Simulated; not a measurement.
# Geometry relaxation of Mg₁₅PbS₁₆ (part 2 of 2)

The same run, continued: Mg₁₅PbS₁₆ (defect cell, 32 atoms in the cell); DFT PBE, scalar-relativistic, plane waves, PAW, no spin polarisation; cutoff 420 eV, 2×2×2 k-mesh, Gaussian smearing of 0.01 eV. The structure derives from a Materials Project entry. It belongs to a series of runs on one base structure; here: Pb on a Mg site (a), charge +0, atoms relaxed at the host's cell.

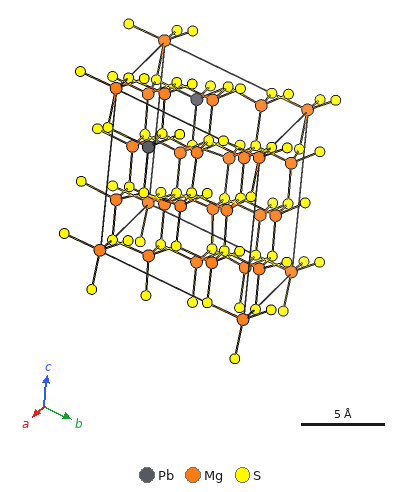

*The geometry at step 3 of the log (ball-and-stick view of the cell of the calculation, seen slightly off an axis; bonded neighbours outside the cell are drawn too).*

## Output, continued
```
  k-point 0: bands = ["-70.4879", "-70.4879", "-70.4879", "-70.4879", "-70.4878", "-70.4878", "-70.4878", "-70.4878", "-70.4878", "-70.4878", "-70.4878", "-70.4878", "-70.4117", "-70.4117", "-70.4117", "-37.2513", "-37.2512", "-37.2512", "-37.2512", "-37.2507", "-37.2507", "-37.2507", "-37.2507", "-37.2507", "-37.2507", "-37.2507", "-37.2507", "-37.2436", "-37.2436", "-37.2436", "-37.2436", "-37.2436", "-37.2436", "-37.2436", "-37.2436", "-37.2431", "-37.2430", "-37.2430", "-37.2430", "-37.2368",
      "-37.2368", "-37.2368", "-37.2366", "-37.2358", "-37.2358", "-37.2358", "-37.2357", "-37.2357", "-37.2356", "-37.2356", "-37.2356", "-37.1707", "-37.1707", "-37.1707", "-37.1707", "-37.1707", "-37.1707", "-37.1609", "-37.1609", "-37.1609", "-11.6988", "-11.6988", "-11.6988", "-11.6459", "-11.6459", "-7.6953", "-7.6600", "-7.6600", "-7.6600", "-7.2052", "-7.2052", "-7.2052", "-7.2001", "-7.2001", "-7.1907", "-7.1907", "-7.1907", "-7.1879", "-7.0900", "-7.0900",
      "-7.0900", "-2.8125", "0.5888", "0.5888", "0.5888", "0.6215", "0.6215", "0.6215", "0.6483", "0.6483", "0.7106", "0.7106", "0.7106", "1.3110", "1.4451", "1.4451", "1.4451", "1.7998", "1.8715", "1.8715", "1.8715", "1.8880", "1.8880", "1.8880", "1.9997", "1.9997", "1.9997", "2.0635", "2.0635", "2.5076", "2.5076", "2.5076", "2.5147", "2.5544", "2.5544", "2.5813", "2.5813", "2.5813", "2.6317", "2.6317",
      "2.6317", "3.0772", "3.0772", "3.0879", "3.0879", "3.0879", "3.1695", "3.1695", "3.1695", "4.4642", "7.5120", "7.5120", "7.5120", "8.2196", "8.2196", "8.2196", "8.3947", "8.4014", "8.4014", "8.4014", "8.4620", "8.4620", "8.4620", "8.5836", "8.5836", "9.1672", "9.9322", "9.9322", "9.9322", "10.1549", "10.1549", "10.2571", "10.2571", "10.2571", "10.3354", "10.3354", "10.3354", "10.5897", "10.5897", "10.5897",
      "10.8874", "11.2026"]
  k-point 1: bands = ["-70.4879", "-70.4879", "-70.4879", "-70.4879", "-70.4878", "-70.4878", "-70.4878", "-70.4878", "-70.4878", "-70.4878", "-70.4878", "-70.4878", "-70.4117", "-70.4117", "-70.4117", "-37.2514", "-37.2512", "-37.2512", "-37.2510", "-37.2508", "-37.2508", "-37.2508", "-37.2508", "-37.2507", "-37.2506", "-37.2506", "-37.2506", "-37.2437", "-37.2436", "-37.2436", "-37.2436", "-37.2435", "-37.2434", "-37.2434", "-37.2434", "-37.2433", "-37.2431", "-37.2431", "-37.2428", "-37.2371", "-37.2365", "-37.2365", "-37.2362", "-37.2360", "-37.2360", "-37.2360", "-37.2359", "-37.2356", "-37.2355", "-37.2355", "-37.2354", "-37.1707", "-37.1707", "-37.1707", "-37.1707", "-37.1707", "-37.1707", "-37.1609", "-37.1609", "-37.1609", "-11.6988", "-11.6988", "-11.6988", "-11.6459", "-11.6459", "-7.8757", "-7.4904", "-7.4843", "-7.4843", "-7.4843", "-7.3396", "-7.2893", "-7.2780", "-7.2780", "-7.2141", "-7.1452", "-7.1255", "-7.1255", "-7.0671", "-7.0199", "-7.0199", "-2.8129", "0.4281", "0.4281", "0.4372", "0.5161", "0.6631", "0.7030", "0.7997", "0.8220", "0.8439", "0.8439", "1.1909", "1.2041", "1.2698", "1.2698", "1.4061", "1.4061", "1.4725", "1.4817", "1.8464", "1.9660", "2.0575", "2.0575", "2.3318", "2.3318", "2.3468", "2.3928", "2.3928", "2.4076", "2.4192", "2.4197", "2.4513", "2.4513", "2.4563", "2.5422", "2.5422", "2.5492", "2.6069", "2.8551", "2.8868", "2.8965", "2.8965", "2.9147", "2.9634", "2.9634", "3.0341", "3.1263", "3.1263", "4.5434", "7.2017", "7.4333", "7.4333", "7.7268", "8.3261", "8.3284", "8.3284", "8.8671", "8.8671", "8.9154", "8.9547", "9.0374", "9.0374", "9.0473", "9.0830", "9.2041", "9.4866", "9.6079", "9.7170", "9.7222", "9.7222", "9.8515", "10.1739", "10.2118", "10.2118", "10.2726", "10.4319", "10.4799", "10.5133", "10.5133", "10.5142", "10.6375"]
--- Relaxed structure (4 steps of the walk, 4 accepted, 0 SCFs on fresh bases) ---
  F+E_penalty+E_count = -55239.48308554 eV   max|allowed force component| = 9.195e-3 eV/Å
  atoms:
    - { symbol: Pb, position: [0.0, 0.24999999999999997, 0.7499999999999999] }
    - { symbol: Mg, position: [0.2545061217481384, -0.004773721244316159, 0.75] }
    - { symbol: Mg, position: [-8.673617379884035e-19, 0.5045061217481384, 0.4952262787556838] }
    - { symbol: Mg, position: [0.2545061217481384, 0.24999999999999997, 0.4952262787556838] }
    - { symbol: Mg, position: [0.49072015700754545, -0.004506121748138393, 0.49549387825186164] }
    - { symbol: Mg, position: [0.49999999999999994, 0.7499999999999999, 0.7499999999999999] }
    - { symbol: Mg, position: [0.7452262787556838, 0.5045061217481384, 0.75] }
    - { symbol: Mg, position: [0.0, -0.004773721244316177, 0.0045061217481383925] }
    - { symbol: Mg, position: [0.0, 0.7499999999999999, 0.24999999999999997] }
    - { symbol: Mg, position: [0.25477372124431613, 0.5047737212443162, 0.25927984299245455] }
    - { symbol: Mg, position: [0.49999999999999994, 0.24999999999999997, 0.24999999999999997] }
    - { symbol: Mg, position: [0.7454938782518616, -0.004506121748138414, 0.24072015700754545] }
    - { symbol: Mg, position: [0.7454938782518616, 0.7407201570075455, 0.49549387825186153] }
    - { symbol: Mg, position: [0.2547737212443162, 0.7592798429924545, 0.004773721244316159] }
    - { symbol: Mg, position: [0.5092798429924545, 0.5047737212443162, 0.004773721244316178] }
    - { symbol: Mg, position: [0.7452262787556838, 0.25, 0.004506121748138414] }
    - { symbol: S, position: [0.7166862601605615, 0.25, 0.75] }
    - { symbol: S, position: [0.0, -0.03331373983943853, 0.75] }
    - { symbol: S, position: [0.7488923775078595, 0.49489791811264777, 0.49889237750785953] }
    - { symbol: S, position: [0.0, 0.25, 0.4666862601605615] }
    - { symbol: S, position: [0.24489791811264777, -0.0011076224921404143, 0.49889237750785964] }
    - { symbol: S, position: [0.2511076224921404, 0.7460055406047882, 0.75] }
    - { symbol: S, position: [0.4960055406047882, 0.5011076224921402, 0.75] }
    - { symbol: S, position: [0.7488923775078595, -0.0011076224921403588, -0.005102081887352117] }
    - { symbol: S, position: [0.7551020818873522, 0.7539944593952118, 0.25399445939521187] }
    - { symbol: S, position: [0.0, 0.5011076224921405, 0.24600554060478813] }
    - { symbol: S, position: [0.2511076224921404, 0.25, 0.24600554060478813] }
    - { symbol: S, position: [0.5039944593952118, 0.005102081887352283, 0.2539944593952118] }
    - { symbol: S, position: [0.5039944593952118, 0.7539944593952117, 0.5051020818873522] }
    - { symbol: S, position: [0.0, 0.7460055406047882, 0.0011076224921403588] }
    - { symbol: S, position: [0.2833137398394385, 0.5333137398394385, 0.03331373983943858] }
    - { symbol: S, position: [0.4960055406047882, 0.25000000000000006, 0.0011076224921404004] }
```

## Trajectory as extended XYZ (Å, eV, eV/Å), 4 frames, from step=1 to step=4
```
32
Lattice="5.6972 5.6972 5.6972 -5.6972 -5.6972 5.6972 5.6972 -5.6972 -5.6972" Properties=species:S:1:pos:R:3:forces:R:3 step=1 energy=-55237.53908
Pb    2.8486   -5.6972   -2.8486    0.0000   0.0000   0.0000
Mg    5.6972   -2.8486   -2.8486    0.0588   0.0588  -0.0347
Mg    0.0000   -5.6972    0.0000   -0.0588   0.0347   0.0588
Mg    2.8486   -2.8486    0.0000   -0.0347   0.0588   0.0588
Mg    5.6972    0.0000    0.0000   -0.0588  -0.0347  -0.0588
Mg    2.8486   -5.6972    2.8486    0.0000   0.0000   0.0000
Mg    5.6972   -2.8486    2.8486   -0.0588  -0.0588  -0.0347
Mg    0.0000    0.0000    0.0000    0.0588   0.0347  -0.0588
Mg   -2.8486   -5.6972    2.8486    0.0000   0.0000   0.0000
Mg    0.0000   -2.8486    2.8486    0.0588  -0.0588   0.0347
Mg    2.8486    0.0000    2.8486    0.0000   0.0000   0.0000
Mg    5.6972    2.8486    2.8486   -0.0588   0.0588   0.0347
Mg    2.8486   -2.8486    5.6972    0.0347   0.0588  -0.0588
Mg   -2.8486   -2.8486    5.6972    0.0347  -0.0588   0.0588
Mg    0.0000    0.0000    5.6972    0.0588  -0.0347   0.0588
Mg    2.8486    2.8486    5.6972   -0.0347  -0.0588  -0.0588
S     7.1215   -1.4243    1.4243   -1.9220  -1.9220  -1.9220
S     4.2729   -4.2729   -4.2729    1.9220   1.9220  -1.9220
S     4.2729   -1.4243    4.2729    0.0308   0.0409  -0.0409
S     1.4243   -4.2729   -1.4243   -1.9220   1.9220   1.9220
S     4.2729   -1.4243   -1.4243   -0.0409  -0.0308  -0.0409
S     1.4243   -7.1215    1.4243    0.0409   0.0409  -0.0308
S     4.2729   -4.2729    1.4243   -0.0409  -0.0409  -0.0308
S     4.2729    4.2729    4.2729   -0.0409   0.0409   0.0308
S     1.4243   -1.4243    7.1215    0.0409  -0.0308   0.0409
S    -1.4243   -4.2729    1.4243   -0.0409   0.0308   0.0409
S     1.4243   -1.4243    1.4243   -0.0308   0.0409   0.0409
S     4.2729    1.4243    1.4243    0.0308  -0.0409   0.0409
S     1.4243   -4.2729    4.2729    0.0409  -0.0409   0.0308
S    -4.2729   -4.2729    4.2729    0.0409   0.0308  -0.0409
S    -1.4243   -1.4243    4.2729    1.9220  -1.9220   1.9220
S     1.4243    1.4243    4.2729   -0.0308  -0.0409  -0.0409
32
Lattice="5.6972 5.6972 5.6972 -5.6972 -5.6972 5.6972 5.6972 -5.6972 -5.6972" Properties=species:S:1:pos:R:3:forces:R:3 step=2 energy=-55239.19978
Pb    2.8486   -5.6972   -2.8486    0.0000   0.0000   0.0000
Mg    5.7195   -2.8263   -2.8452    0.0735   0.0735   0.0296
Mg   -0.0223   -5.7007    0.0223   -0.0735  -0.0296   0.0735
Mg    2.8520   -2.8263    0.0223    0.0296   0.0735   0.0735
Mg    5.6749    0.0034   -0.0223   -0.0735   0.0296  -0.0735
Mg    2.8486   -5.6972    2.8486    0.0000   0.0000   0.0000
Mg    5.6749   -2.8709    2.8520   -0.0735  -0.0735   0.0296
Mg    0.0223   -0.0034   -0.0223    0.0735  -0.0296  -0.0735
Mg   -2.8486   -5.6972    2.8486    0.0000   0.0000   0.0000
Mg    0.0223   -2.8709    2.8452    0.0735  -0.0735  -0.0296
Mg    2.8486    0.0000    2.8486    0.0000   0.0000   0.0000
Mg    5.6749    2.8709    2.8452   -0.0735   0.0735  -0.0296
Mg    2.8452   -2.8263    5.6749   -0.0296   0.0735  -0.0735
Mg   -2.8520   -2.8709    5.7195   -0.0296  -0.0735   0.0735
Mg    0.0223    0.0034    5.7195    0.0735   0.0296   0.0735
Mg    2.8520    2.8263    5.6749    0.0296  -0.0735  -0.0735
S     7.0079   -1.5379    1.3107   -0.5495  -0.5495  -0.5495
S     4.3865   -4.1593   -4.3865    0.5495   0.5495  -0.5495
S     4.2768   -1.4174    4.2660    0.0226   0.0725  -0.0725
S     1.3107   -4.1593   -1.3107   -0.5495   0.5495   0.5495
S     4.2660   -1.4282   -1.4312   -0.0725  -0.0226  -0.0725
S     1.4312   -7.1147    1.4204    0.0725   0.0725  -0.0226
S     4.2660   -4.2798    1.4204   -0.0725  -0.0725  -0.0226
S     4.2660    4.2798    4.2768   -0.0725   0.0725   0.0226
S     1.4312   -1.4282    7.1284    0.0725  -0.0226   0.0725
S    -1.4312   -4.2690    1.4312   -0.0725   0.0226   0.0725
S     1.4204   -1.4174    1.4312   -0.0226   0.0725   0.0725
S     4.2768    1.4174    1.4312    0.0226  -0.0725   0.0725
S     1.4312   -4.2798    4.2768    0.0725  -0.0725   0.0226
S    -4.2660   -4.2690    4.2660    0.0725   0.0226  -0.0725
S    -1.3107   -1.5379    4.3865    0.5495  -0.5495   0.5495
S     1.4204    1.4174    4.2660   -0.0226  -0.0725  -0.0725
32
Lattice="5.6972 5.6972 5.6972 -5.6972 -5.6972 5.6972 5.6972 -5.6972 -5.6972" Properties=species:S:1:pos:R:3:forces:R:3 step=3 energy=-55239.48038
Pb    2.8486   -5.6972   -2.8486    0.0000   0.0000   0.0000
Mg    5.7464   -2.7995   -2.8502    0.0214   0.0214   0.0257
Mg   -0.0491   -5.6956    0.0491   -0.0214  -0.0257   0.0214
Mg    2.8470   -2.7995    0.0491    0.0257   0.0214   0.0214
Mg    5.6481   -0.0016   -0.0491   -0.0214   0.0257  -0.0214
Mg    2.8486   -5.6972    2.8486    0.0000   0.0000   0.0000
Mg    5.6481   -2.8978    2.8470   -0.0214  -0.0214   0.0257
Mg    0.0491    0.0016   -0.0491    0.0214  -0.0257  -0.0214
Mg   -2.8486   -5.6972    2.8486    0.0000   0.0000   0.0000
Mg    0.0491   -2.8978    2.8502    0.0214  -0.0214  -0.0257
Mg    2.8486    0.0000    2.8486    0.0000   0.0000   0.0000
Mg    5.6481    2.8978    2.8502   -0.0214   0.0214  -0.0257
Mg    2.8502   -2.7995    5.6481   -0.0257   0.0214  -0.0214
Mg   -2.8470   -2.8978    5.7464   -0.0257  -0.0214   0.0214
Mg    0.0491   -0.0016    5.7464    0.0214   0.0257   0.0214
Mg    2.8470    2.7995    5.6481    0.0257  -0.0214  -0.0214
S     6.9341   -1.6117    1.2369    0.0010   0.0010   0.0010
S     4.4603   -4.0855   -4.4603   -0.0010  -0.0010   0.0010
S     4.2886   -1.3990    4.2476   -0.0015   0.0285  -0.0285
S     1.2369   -4.0855   -1.2369    0.0010  -0.0010  -0.0010
S     4.2476   -1.4400   -1.4496   -0.0285   0.0015  -0.0285
S     1.4496   -7.0962    1.4087    0.0285   0.0285   0.0015
S     4.2476   -4.2982    1.4087   -0.0285  -0.0285   0.0015
S     4.2476    4.2982    4.2886   -0.0285   0.0285  -0.0015
S     1.4496   -1.4400    7.1468    0.0285   0.0015   0.0285
S    -1.4496   -4.2573    1.4496   -0.0285  -0.0015   0.0285
S     1.4087   -1.3990    1.4496    0.0015   0.0285   0.0285
S     4.2886    1.3990    1.4496   -0.0015  -0.0285   0.0285
S     1.4496   -4.2982    4.2886    0.0285  -0.0285  -0.0015
S    -4.2476   -4.2573    4.2476    0.0285  -0.0015  -0.0285
S    -1.2369   -1.6117    4.4603   -0.0010   0.0010  -0.0010
S     1.4087    1.3990    4.2476    0.0015  -0.0285  -0.0285
32
Lattice="5.6972 5.6972 5.6972 -5.6972 -5.6972 5.6972 5.6972 -5.6972 -5.6972" Properties=species:S:1:pos:R:3:forces:R:3 step=4 energy=-55239.48309
Pb    2.8486   -5.6972   -2.8486    0.0000   0.0000   0.0000
Mg    5.7501   -2.7957   -2.8501    0.0058   0.0058   0.0092
Mg   -0.0529   -5.6957    0.0529   -0.0058  -0.0092   0.0058
Mg    2.8471   -2.7957    0.0529    0.0092   0.0058   0.0058
Mg    5.6443   -0.0015   -0.0529   -0.0058   0.0092  -0.0058
Mg    2.8486   -5.6972    2.8486    0.0000   0.0000   0.0000
Mg    5.6443   -2.9015    2.8471   -0.0058  -0.0058   0.0092
Mg    0.0529    0.0015   -0.0529    0.0058  -0.0092  -0.0058
Mg   -2.8486   -5.6972    2.8486    0.0000   0.0000   0.0000
Mg    0.0529   -2.9015    2.8501    0.0058  -0.0058  -0.0092
Mg    2.8486    0.0000    2.8486    0.0000   0.0000   0.0000
Mg    5.6443    2.9015    2.8501   -0.0058   0.0058  -0.0092
Mg    2.8501   -2.7957    5.6443   -0.0092   0.0058  -0.0058
Mg   -2.8471   -2.9015    5.7501   -0.0092  -0.0058   0.0058
Mg    0.0529   -0.0015    5.7501    0.0058   0.0092   0.0058
Mg    2.8471    2.7957    5.6443    0.0092  -0.0058  -0.0058
S     6.9317   -1.6141    1.2345    0.0043   0.0043   0.0043
S     4.4627   -4.0831   -4.4627   -0.0043  -0.0043   0.0043
S     4.2894   -1.3952    4.2438   -0.0006   0.0061  -0.0061
S     1.2345   -4.0831   -1.2345    0.0043  -0.0043  -0.0043
S     4.2438   -1.4407   -1.4534   -0.0061   0.0006  -0.0061
S     1.4534   -7.0925    1.4079    0.0061   0.0061   0.0006
S     4.2438   -4.3020    1.4079   -0.0061  -0.0061   0.0006
S     4.2438    4.3020    4.2894   -0.0061   0.0061  -0.0006
S     1.4534   -1.4407    7.1506    0.0061   0.0006   0.0061
S    -1.4534   -4.2565    1.4534   -0.0061  -0.0006   0.0061
S     1.4079   -1.3952    1.4534    0.0006   0.0061   0.0061
S     4.2894    1.3952    1.4534   -0.0006  -0.0061   0.0061
S     1.4534   -4.3020    4.2894    0.0061  -0.0061  -0.0006
S    -4.2438   -4.2565    4.2438    0.0061  -0.0006  -0.0061
S    -1.2345   -1.6141    4.4627   -0.0043   0.0043  -0.0043
S     1.4079    1.3952    4.2438    0.0006  -0.0061  -0.0061
```

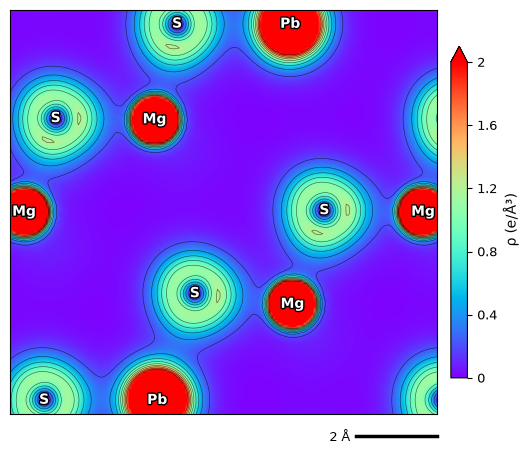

*Valence electron density on the (101̄) plane of the calculation cell.*

The plane passes through Pb, Mg and S nuclei. Mg–S (2.44 Å): ρ at the midpoint is about 0.38 e/Å³. Pb–S (2.80 Å): ρ at the midpoint is about 0.31 e/Å³. Away from the nuclei the density in this plane falls to 0.01 e/Å³ at its lowest. The fields are those of the smooth PAW valence density.

## Summary

- outcome: converged
- electrons treated: 260
- free energy: −55239.4831 eV
- Fermi energy: 5.873 eV
- gap on the k-point mesh: 2.66 eV
- final volume: 739.69 Å³
- largest force (length of the vector) at the end: 0.012 eV/Å
- hardware: 4 threads of Arm Neoverse V1, 24 GiB of memory available, shared host
- wall time: 45 s (CPU time 3 min)
- peak memory: 1.5 GiB

## Notes

Spin–orbit coupling is left out, which matters for Pb.
